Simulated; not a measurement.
**Run report: Mo, geometry relaxation (part 1 of 2)**

Mo (slab, 9 atoms in the cell), computed with DFT PBEsol, scalar-relativistic, plane waves, PAW, no spin polarisation.

The structure derives from an entry of the Crystallography Open Database. The input holds or restrains some coordinates. It belongs to a series of runs on one base structure; here: clean slab, lower half held. Figures and captions count atoms from 1; the log counts them from 0 in places.

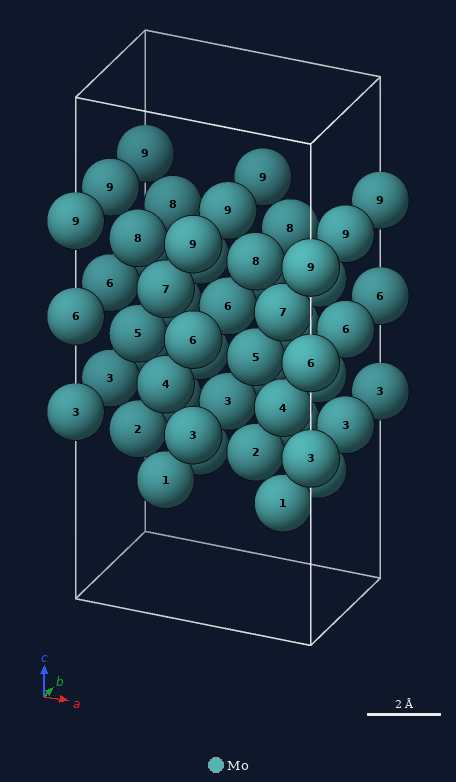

Fig. 1: The starting structure (spheres-only view of the 2 × 2 repeat of the cell, with the vacuum cut short, seen slightly off an axis; atoms are numbered from 1 in the order of the input). An atom can appear more than once, as a periodic image.

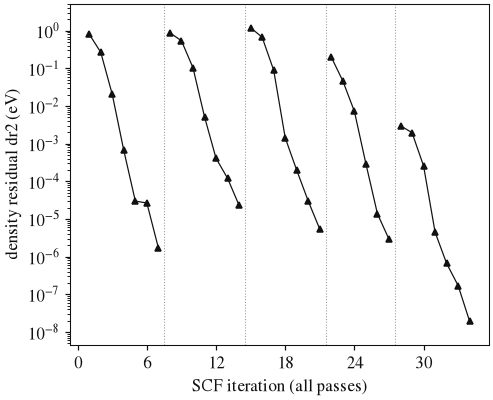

Fig. 2: Convergence of the self-consistent field: density residual dr2 against the SCF iteration. The dotted lines part the SCF passes of the relaxation: geometry steps, rejected trials and re-solves on a re-selected basis. The 5 passes take 6 to 7 iterations each, 34 in all.

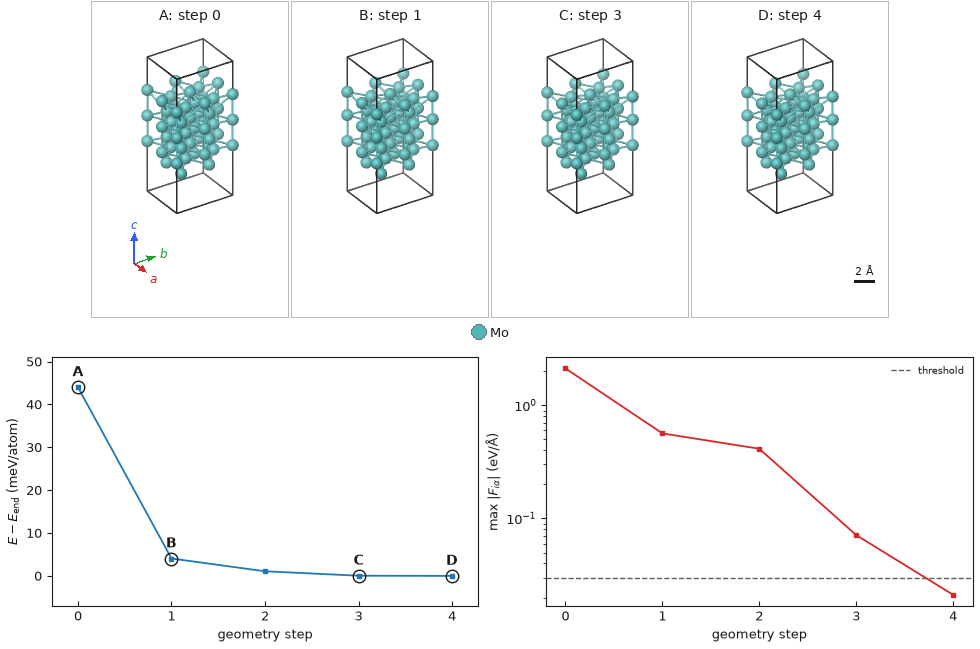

Fig. 3: Frames of the restrained relaxation (ball-and-stick view of the 2 × 2 repeat of the cell, with the vacuum cut short, seen slightly off an axis) above the curves, on which the letters mark them (the first geometry is step 0 here and step 1 in the log).

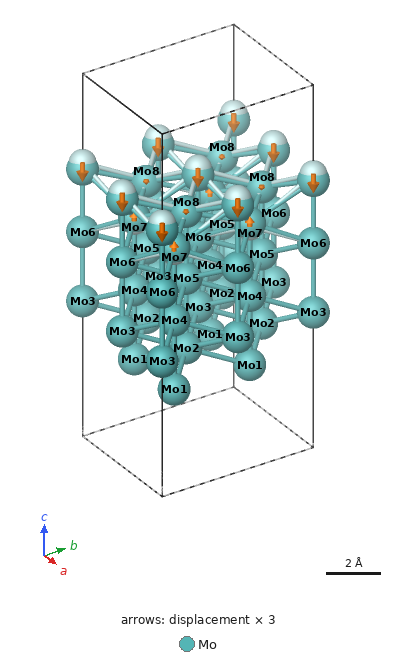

Fig. 4: Start (faint) and end (solid) with the displacements as orange arrows, magnified 3 times (ball-and-stick view of the 2 × 2 repeat of the cell, with the vacuum cut short, seen slightly off an axis). The energy falls by 44.0 meV per atom in 4 geometry steps. Largest force component left free by the constraints: 2.1 eV/Å at the start, 0.021 eV/Å at the end. The largest move is that of Mo9, 0.25 Å. The lattice vectors keep their values. Distances before and after: Mo6–Mo9 2.710 → 2.452 Å, Mo7–Mo9 3.129 → 2.922 Å, Mo4–Mo7 2.710 → 2.847 Å, Mo5–Mo8 2.710 → 2.625 Å. (Atoms are counted from 1 in the order of the input.)

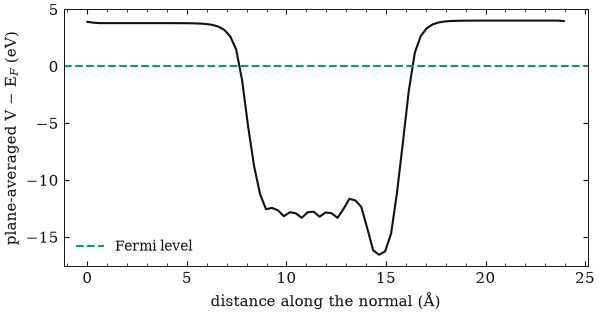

Fig. 5: Plane average of the electrostatic potential energy of an electron across the cell, from the Fermi level. The vacuum level lies 4.00 eV above the Fermi level on the upper side and 3.78 eV on the lower.

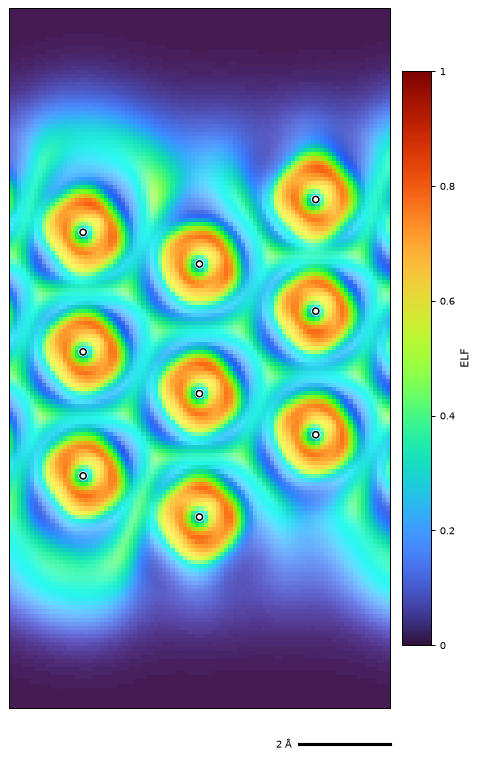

Fig. 6: Electron localisation function on the (110) plane of the calculation cell, a cut from vacuum to vacuum. Circles mark the nuclei in the plane (Mo). Atoms in the plane: Mo. Mo–Mo (2.45 Å): the ELF is about 0.35 at the midpoint (nearly free electrons, as in a simple metal). Mo–Mo (2.76 Å): the ELF is about 0.30 at the midpoint; no shared electron pair. The strong features right at Mo lie inside the PAW spheres (semicore, d or f shells) and say nothing about bonding. In a PAW calculation such maps are meaningful between the atoms, not at the nuclei.

The input and output of the run follow.

## Input
```yaml
crystal:
  lattice:
    - [4.4255081941, 0.0, 0.0]
    - [-2.2127540971, 3.8326025208, 0.0]
    - [0.0, 0.0, 24.2268246187]
  atoms:
    - { symbol: Mo, position: [0.6666666667, 0.3333333333, 0.350850767] }
    - { symbol: Mo, position: [0.3333333333, 0.6666666667, 0.3881380753] }
    - { symbol: Mo, position: [0.0, 0.0, 0.4254253835] }
    - { symbol: Mo, position: [0.6666666667, 0.3333333333, 0.4627126918] }
    - { symbol: Mo, position: [0.3333333333, 0.6666666667, 0.5] }
    - { symbol: Mo, position: [0.0, 0.0, 0.5372873082] }
    - { symbol: Mo, position: [0.6666666667, 0.3333333333, 0.5745746165] }
    - { symbol: Mo, position: [0.3333333333, 0.6666666667, 0.6118619247] }
    - { symbol: Mo, position: [0.0, 0.0, 0.649149233] }
basis:
  ecutwfc: 420
kpoints:
  mp_grid: { grid: [9, 9, 1] }
hamiltonian:
  xc: pbesol
scf:
  occupations: { method: gaussian, width: 0.1 }
output:
  forces: true
  eigenvalues: true
  write_density: true
  write_potential: true
  elf: true
  volumetric_format: npy
relax:
  adjacent_minimum: "off"
  f_tol: 0.03
  max_steps: 70
  constraints: [{ sites: [0, 1, 2, 3] }]
efield:
  axis: 3
  dipole_correction: true
  ramp_width: 0.04
```

Run as:
```bash
dft run input.yaml --threads 2 --pin off --max-ram 5120MiB --backend cpu --events-out ev --progress --plain --runs-dir out
```

## The program's output
```
Engine: dft, x86_64-unknown-linux-gnu
Pseudopotentials: kind: paw
Pseudopotential: Mo, paw, valence charge 14, recommended cutoff 420 eV (normal), Mo.paw
Functional definition: PBEsol
  exchange = pbesol_x
  correlation = pbesol_c
Crystal: 9 atoms, lattice volume = 410.916 Å³
Basis set: ecut = 420 eV, 8067 PW (Γ), exchange–correlation on 60×60×324 points (8 copies of the dense FFT grid, shifted against one another)
Bands: 76, of which v1, the nominal top of the filled ones, is band 63 counted from 1 (62 counted from 0)
Symmetry: 6 space group operations
k-points: 12 of 81 (time reversal used)
Non-local potential: Mo, projectors of the file, l = 0: 3, l = 1: 2, l = 2: 2, l = 3: 1
PAW form: soft (Blöchl's): semilocal exchange-correlation on the pseudo side does not see the compensation charge
PAW frozen core: Mo, regenerated for the run's functional, and the local potential with it (the file was generated under x = pbe(κ = 0.804, μ = 0.2195149727645171), c = pbe(β = 0.06672455060314922))
PAW one-centre angular grid: Mo, 590 points (default); XC on 64 Gauss nodes
Initial density: superposition of atomic densities (neutral atoms: chi_scale 0, normalization atom), corrected by the library's trained network
Initial wavefunctions: pseudopotential atomic-orbital guess
Functional: x = pbesol(κ = 0.804, μ = 0.12345679012345678), c = pbesol(β = 0.046)
SCF iter   1: F=—  HF=-44069.278417 eV  |F-HF|=—  |Δ(HF+E_count)|=         —  Δρ=7.07e-3  dr2=8.10e-1  ethr=1.77e-3  p=0.000 e·Å  D=3.68e-13 V/Å  ΔV_dip=-0.00 eV  dr2_dipole=4.38e-10  V_vac-E_F(+/−)=3.68/3.68 eV  ⟨swp⟩=8.9  Hψ=4334  notcnv=0
efield: sawtooth ramp at fractional position 0.9800 (placed from the atoms, in the widest stretch of the axis that holds none; the zero of the levels goes with the place), width 0.0400; the density the first Hamiltonian is built on has a dipole p = 0.000 e·Å; the dipole correction subtracts the counter field D = 3.68e-13 V/Å, which shifts the + side's vacuum level by -0.00 eV against the − side's; the planar-averaged density in the ramp window peaks in size at 4.8e-6 e/Å³
preconditioner: auto → LDOS  [metal: Δε(μ)=0.029 eV  Ē_g=3.686 eV  σ=0.100 eV  W_gap=0.16  n_scr=82 (ndim 8)  ℏωp=13.5 eV  f_vac=0.571  D(μ)=10.20/eV (n_scr^D=82)  β→1.0]
SCF iter   2: F=—  HF=-44069.267561 eV  |F-HF|=—  |Δ(HF+E_count)|=   1.09e-2  Δρ=5.42e-3  dr2=2.67e-1  ethr=6.43e-4  p=-0.000 e·Å  D=-5.75e-7 V/Å  ΔV_dip=0.00 eV  dr2_dipole=1.50e-9  V_vac-E_F(+/−)=3.65/3.65 eV  ⟨swp⟩=2.0  Hψ=1392  notcnv=0  defer=44
SCF iter   3: F=—  HF=-44069.237693 eV  |F-HF|=—  |Δ(HF+E_count)|=   2.99e-2  Δρ=1.20e-3  dr2=2.03e-2  ethr=2.12e-4  p=-0.000 e·Å  D=-4.22e-7 V/Å  ΔV_dip=0.00 eV  dr2_dipole=2.21e-10  V_vac-E_F(+/−)=3.65/3.65 eV  ⟨swp⟩=2.0  Hψ=1289  notcnv=0  defer=44
SCF iter   4: F=—  HF=-44069.237540 eV  |F-HF|=—  |Δ(HF+E_count)|=   1.52e-4  Δρ=2.38e-4  dr2=6.61e-4  ethr=1.61e-5  p=-0.000 e·Å  D=-3.80e-7 V/Å  ΔV_dip=0.00 eV  dr2_dipole=5.94e-12  V_vac-E_F(+/−)=3.65/3.65 eV  ⟨swp⟩=2.0  Hψ=1182  notcnv=0  defer=22
SCF iter   5: F=—  HF=-44069.237541 eV  |F-HF|=—  |Δ(HF+E_count)|=   1.68e-7  Δρ=6.95e-5  dr2=3.00e-5  ethr=5.25e-7  p=-0.000 e·Å  D=-3.17e-7 V/Å  ΔV_dip=0.00 eV  dr2_dipole=1.11e-11  V_vac-E_F(+/−)=3.65/3.65 eV  ⟨swp⟩=2.1  Hψ=1189  notcnv=0  defer=22
SCF iter   6: F=—  HF=-44069.237552 eV  |F-HF|=—  |Δ(HF+E_count)|=   1.10e-5  Δρ=5.51e-5  dr2=2.67e-5  ethr=1.79e-8  p=-0.000 e·Å  D=-2.02e-7 V/Å  ΔV_dip=0.00 eV  dr2_dipole=4.70e-13  V_vac-E_F(+/−)=3.65/3.65 eV  ⟨swp⟩=22.2  Hψ=10303  notcnv=0
SCF iter   7: F=-44069.237551 eV  HF=-44069.237551 eV  |F-HF|=5.19e-7  |Δ(HF+E_count)|=   4.04e-7  Δρ=1.48e-5  dr2=1.71e-6  ethr=1.79e-8  p=-0.000 e·Å  D=-1.47e-7 V/Å  ΔV_dip=0.00 eV  dr2_dipole=1.10e-13  V_vac-E_F(+/−)=3.65/3.65 eV  ⟨swp⟩=12.1  Hψ=8140  notcnv=0
SCF 1 converged in 7 iterations: F = -44069.237551 eV  dr2 = 1.71e-6
  greatest PAW one-centre occupation: 0.999 electrons in one spin orbital (limit 2), on the Mo atom at site 7 (counted from 0), in its partial waves of l = 0
relax step   1: F+E_penalty+E_count = -44069.23755065 eV  Δ(F+E_penalty+E_count) = +0.000e0 eV  max|allowed force component| = 2.121e0 eV/Å  Δτ_max = 0.0000 Å  (7 SCF iters, dr2 threshold 2.25e-5 eV, accepted)
Initial density: handed on by an earlier stage of this run
Initial wavefunctions: those handed on with the density
iter 1 solved again at ethr=5.39e-4 eV; its pass at ethr=3.10e-3 eV (dr2=6.80e-1 eV) is discarded
SCF iter   1: F=—  HF=-44069.672106 eV  |F-HF|=—  |Δ(HF+E_count)|=         —  Δρ=1.08e-2  dr2=8.77e-1  ethr=5.39e-4  p=-0.000 e·Å  D=-2.20e-7 V/Å  ΔV_dip=0.00 eV  dr2_dipole=8.65e-2  V_vac-E_F(+/−)=3.67/3.67 eV  ⟨swp⟩=1.7  Hψ=3030  notcnv=0  defer=47
efield: sawtooth ramp at fractional position 0.9800 (handed on by an earlier solve), width 0.0400; the density the first Hamiltonian is built on has a dipole p = -0.000 e·Å; the dipole correction subtracts the counter field D = -2.20e-7 V/Å, which shifts the + side's vacuum level by +0.00 eV against the − side's; the planar-averaged density in the ramp window peaks in size at 5.8e-6 e/Å³
eigensolver tolerance schedule calibrated: the retry pair's looser diagonalisation under-reported the residual by θ = 0.23 (0.30/decade); ethr = c·dr2/N_el runs at the constant in force after the calibration composes with the one it found (an armed cap, an earlier calibration), c = 1.1e-2
preconditioner: auto → LDOS  [metal: Δε(μ)=0.055 eV  Ē_g=3.778 eV  σ=0.100 eV  W_gap=0.30  n_scr=82 (ndim 8)  ℏωp=13.5 eV  f_vac=0.577  D(μ)=9.32/eV (n_scr^D=68)  β→1.0]
SCF iter   2: F=—  HF=-44069.651979 eV  |F-HF|=—  |Δ(HF+E_count)|=   2.01e-2  Δρ=7.33e-3  dr2=5.41e-1  ethr=7.93e-5  p=-0.011 e·Å  D=-4.77e-3 V/Å  ΔV_dip=0.12 eV  dr2_dipole=4.42e-3  V_vac-E_F(+/−)=3.82/3.70 eV  ⟨swp⟩=3.4  Hψ=2081  notcnv=0  defer=47
SCF iter   3: F=—  HF=-44069.606432 eV  |F-HF|=—  |Δ(HF+E_count)|=   4.55e-2  Δρ=3.22e-3  dr2=1.04e-1  ethr=4.89e-5  p=-0.018 e·Å  D=-7.86e-3 V/Å  ΔV_dip=0.19 eV  dr2_dipole=3.01e-3  V_vac-E_F(+/−)=3.91/3.72 eV  ⟨swp⟩=2.6  Hψ=1751  notcnv=0  defer=49
SCF iter   4: F=—  HF=-44069.597166 eV  |F-HF|=—  |Δ(HF+E_count)|=   9.27e-3  Δρ=6.46e-4  dr2=5.20e-3  ethr=9.40e-6  p=-0.021 e·Å  D=-9.40e-3 V/Å  ΔV_dip=0.23 eV  dr2_dipole=6.51e-4  V_vac-E_F(+/−)=3.95/3.72 eV  ⟨swp⟩=3.4  Hψ=1832  notcnv=0  defer=49
SCF iter   5: F=—  HF=-44069.597103 eV  |F-HF|=—  |Δ(HF+E_count)|=   6.32e-5  Δρ=2.04e-4  dr2=4.10e-4  ethr=4.70e-7  p=-0.023 e·Å  D=-1.03e-2 V/Å  ΔV_dip=0.25 eV  dr2_dipole=6.60e-5  V_vac-E_F(+/−)=3.98/3.73 eV  ⟨swp⟩=2.7  Hψ=1639  notcnv=0  defer=49
SCF iter   6: F=—  HF=-44069.597151 eV  |F-HF|=—  |Δ(HF+E_count)|=   4.80e-5  Δρ=1.10e-4  dr2=1.21e-4  ethr=3.71e-8  p=-0.025 e·Å  D=-1.09e-2 V/Å  ΔV_dip=0.26 eV  dr2_dipole=8.39e-7  V_vac-E_F(+/−)=4.00/3.74 eV  ⟨swp⟩=3.0  Hψ=1844  notcnv=0  defer=49
SCF iter   7: F=-44069.597137 eV  HF=-44069.597153 eV  |F-HF|=1.59e-5  |Δ(HF+E_count)|=   1.57e-6  Δρ=3.39e-5  dr2=2.31e-5  ethr=9.04e-9  p=-0.025 e·Å  D=-1.11e-2 V/Å  ΔV_dip=0.27 eV  dr2_dipole=2.34e-6  V_vac-E_F(+/−)=4.01/3.74 eV  ⟨swp⟩=21.2  Hψ=9771  notcnv=0
SCF 2 converged in 7 iterations: F = -44069.597137 eV  dr2 = 2.31e-5
  greatest PAW one-centre occupation: 0.999 electrons in one spin orbital (limit 2), on the Mo atom at site 8 (counted from 0), in its partial waves of l = 0
relax step   2: F+E_penalty+E_count = -44069.59713667 eV  Δ(F+E_penalty+E_count) = -3.596e-1 eV  max|allowed force component| = 5.651e-1 eV/Å  Δτ_max = 0.1996 Å  (7 SCF iters, dr2 threshold 1.00e-4 eV, accepted)
iter 1 solved again at ethr=1.06e-3 eV; its pass at ethr=3.10e-3 eV (dr2=1.33e0 eV) is discarded
SCF iter   1: F=—  HF=-44069.695141 eV  |F-HF|=—  |Δ(HF+E_count)|=         —  Δρ=9.41e-3  dr2=1.20e0  ethr=1.06e-3  p=-0.025 e·Å  D=-1.11e-2 V/Å  ΔV_dip=0.27 eV  dr2_dipole=1.46e-1  V_vac-E_F(+/−)=4.04/3.77 eV  ⟨swp⟩=1.1  Hψ=2832  notcnv=0  defer=44
efield: sawtooth ramp at fractional position 0.9800 (handed on by an earlier solve), width 0.0400; the density the first Hamiltonian is built on has a dipole p = -0.025 e·Å; the dipole correction subtracts the counter field D = -1.11e-2 V/Å, which shifts the + side's vacuum level by +0.27 eV against the − side's; the planar-averaged density in the ramp window peaks in size at 5.2e-6 e/Å³
preconditioner: auto → LDOS  [metal: Δε(μ)=0.044 eV  Ē_g=3.822 eV  σ=0.100 eV  W_gap=0.24  n_scr=82 (ndim 8)  ℏωp=13.5 eV  f_vac=0.580  D(μ)=8.61/eV (n_scr^D=68)  β→1.0]
SCF iter   2: F=—  HF=-44069.668291 eV  |F-HF|=—  |Δ(HF+E_count)|=   2.69e-2  Δρ=6.68e-3  dr2=6.69e-1  ethr=9.49e-4  p=-0.010 e·Å  D=-4.38e-3 V/Å  ΔV_dip=0.11 eV  dr2_dipole=6.53e-2  V_vac-E_F(+/−)=3.88/3.78 eV  ⟨swp⟩=3.2  Hψ=1328  notcnv=0  defer=44
SCF iter   3: F=—  HF=-44069.630901 eV  |F-HF|=—  |Δ(HF+E_count)|=   3.74e-2  Δρ=2.63e-3  dr2=8.94e-2  ethr=5.31e-4  p=-0.022 e·Å  D=-9.48e-3 V/Å  ΔV_dip=0.23 eV  dr2_dipole=1.42e-3  V_vac-E_F(+/−)=4.00/3.77 eV  ⟨swp⟩=2.3  Hψ=1328  notcnv=0  defer=44
SCF iter   4: F=—  HF=-44069.623294 eV  |F-HF|=—  |Δ(HF+E_count)|=   7.61e-3  Δρ=4.33e-4  dr2=1.44e-3  ethr=7.10e-5  p=-0.020 e·Å  D=-8.76e-3 V/Å  ΔV_dip=0.21 eV  dr2_dipole=3.73e-5  V_vac-E_F(+/−)=3.99/3.77 eV  ⟨swp⟩=2.8  Hψ=1307  notcnv=0  defer=43
SCF iter   5: F=—  HF=-44069.623936 eV  |F-HF|=—  |Δ(HF+E_count)|=   6.42e-4  Δρ=1.23e-4  dr2=1.97e-4  ethr=1.14e-6  p=-0.020 e·Å  D=-8.90e-3 V/Å  ΔV_dip=0.22 eV  dr2_dipole=5.80e-5  V_vac-E_F(+/−)=3.99/3.77 eV  ⟨swp⟩=2.8  Hψ=1726  notcnv=0  defer=43
SCF iter   6: F=—  HF=-44069.623952 eV  |F-HF|=—  |Δ(HF+E_count)|=   1.61e-5  Δρ=5.36e-5  dr2=2.99e-5  ethr=1.56e-7  p=-0.020 e·Å  D=-9.02e-3 V/Å  ΔV_dip=0.22 eV  dr2_dipole=1.55e-6  V_vac-E_F(+/−)=3.99/3.77 eV  ⟨swp⟩=2.1  Hψ=1192  notcnv=0  defer=43
SCF iter   7: F=-44069.623954 eV  HF=-44069.623957 eV  |F-HF|=3.19e-6  |Δ(HF+E_count)|=   4.61e-6  Δρ=2.16e-5  dr2=5.38e-6  ethr=1.58e-8  p=-0.021 e·Å  D=-9.06e-3 V/Å  ΔV_dip=0.22 eV  dr2_dipole=7.20e-9  V_vac-E_F(+/−)=3.99/3.77 eV  ⟨swp⟩=22.4  Hψ=10140  notcnv=0
SCF 3 converged in 7 iterations: F = -44069.623954 eV  dr2 = 5.38e-6
relax step   3: F+E_penalty+E_count = -44069.62395362 eV  Δ(F+E_penalty+E_count) = -2.682e-2 eV  max|allowed force component| = 4.132e-1 eV/Å  Δτ_max = 0.1094 Å  (7 SCF iters, dr2 threshold 2.00e-5 eV, accepted)
```

A run of the PBEsol relaxation behind this (9 atoms in its input) took 58 s on 2 threads of Intel Xeon 6975P-C (Granite Rapids), with a peak memory of 0.87 GiB. The host was shared, and the program was a development build.
